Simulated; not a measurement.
Consider V2O5.

The calculation's input:

```
crystal:
  lattice:
    - [3.564, 0.0, 0.0]
    - [0.0, 11.512, 0.0]
    - [0.0, 0.0, 4.368]
  atoms:
    - { symbol: V, position: [0.0, 0.85118, 0.1083] }
    - { symbol: V, position: [0.0, 0.14882, 0.1083] }
    - { symbol: V, position: [0.5, 0.35118, 0.8917] }
    - { symbol: V, position: [0.5, 0.64882, 0.8917] }
    - { symbol: O, position: [0.0, 0.8543, 0.469] }
    - { symbol: O, position: [0.0, 0.1457, 0.469] }
    - { symbol: O, position: [0.5, 0.3543, 0.531] }
    - { symbol: O, position: [0.5, 0.6457, 0.531] }
    - { symbol: O, position: [0.0, 0.6811, 0.997] }
    - { symbol: O, position: [0.0, 0.3189, 0.997] }
    - { symbol: O, position: [0.5, 0.1811, 0.003] }
    - { symbol: O, position: [0.5, 0.8189, 0.003] }
    - { symbol: O, position: [0.0, 0.0, 0.999] }
    - { symbol: O, position: [0.5, 0.5, 0.001] }
basis:
  ecutwfc: 420
kpoints:
  mp_grid: { grid: [8, 4, 6] }
hamiltonian:
  xc: pbesol
scf:
  occupations: { method: gaussian, width: 0.02 }
output:
  forces: true
  stress: true
  eigenvalues: true
  write_density: true
  write_potential: true
  elf: true
  volumetric_format: npy
relax:
  adjacent_minimum: "off"
  f_tol: 0.005
  max_steps: 80
  cell: { stress_tol: 0.05 }
```

Command:

```sh
dft run input.yaml --threads 8 --pin off --max-ram 22528MiB --backend cpu --events-out ev --progress --plain --runs-dir out
```

Below, planes, directions and counts refer to the conventional cell (a = 3.54 Å, b = 11.51 Å, c = 4.37 Å, α = 90.00°, β = 90.00°, γ = 90.00°).

The fields are those of the run's last geometry, not of the input's.

Space group Pmmn; computed without spin polarisation.

All numbers below come from DFT PBEsol, scalar-relativistic, plane waves, PAW.

### What will maps of the valence pseudo-density and electron localisation function show?

V–O (1.58 Å): the density is about 2 e/Å³ at the midpoint; the ELF peaks at about 0.75 in the valence shell of O, 0.5 Å from its nucleus, and is about 0.35 at the midpoint.

### Does the calculation make it a metal, or give it a gap?

It is gapped, with a Kohn–Sham gap of 1.8 eV on the k-point mesh (the band edges may lie off the mesh, which would make the gap smaller).

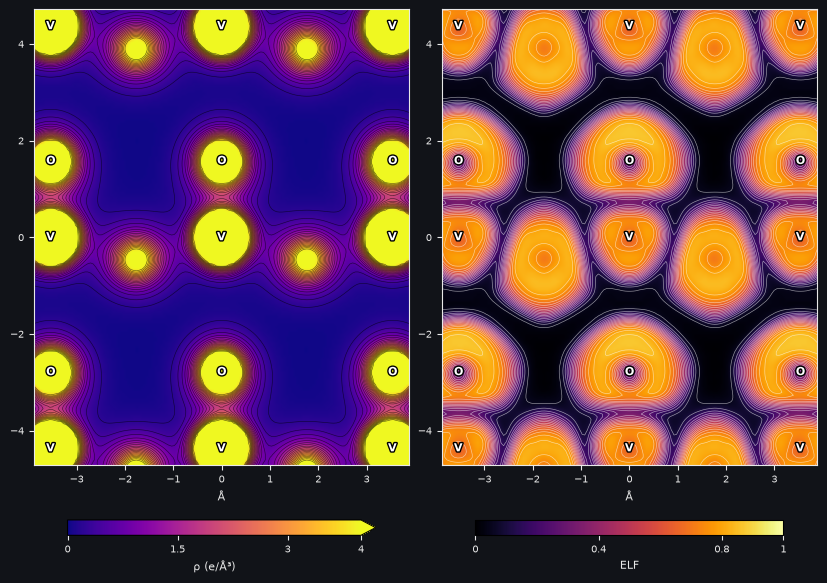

Computed valence pseudo-density and electron localisation function on the (010) plane of the conventional cell, in this order. Atoms just off the plane (O, 0.4 Å away) can leave unmarked features too.

Run time: a run of the PBEsol cell relaxation behind this (14 atoms in its input) needed 68 s of wall time on 8 threads of Intel Xeon Platinum 8259CL (Skylake/Cascade Lake), with a peak memory of 1.3 GiB. The host was shared, so the time is rough. The program was a development build.
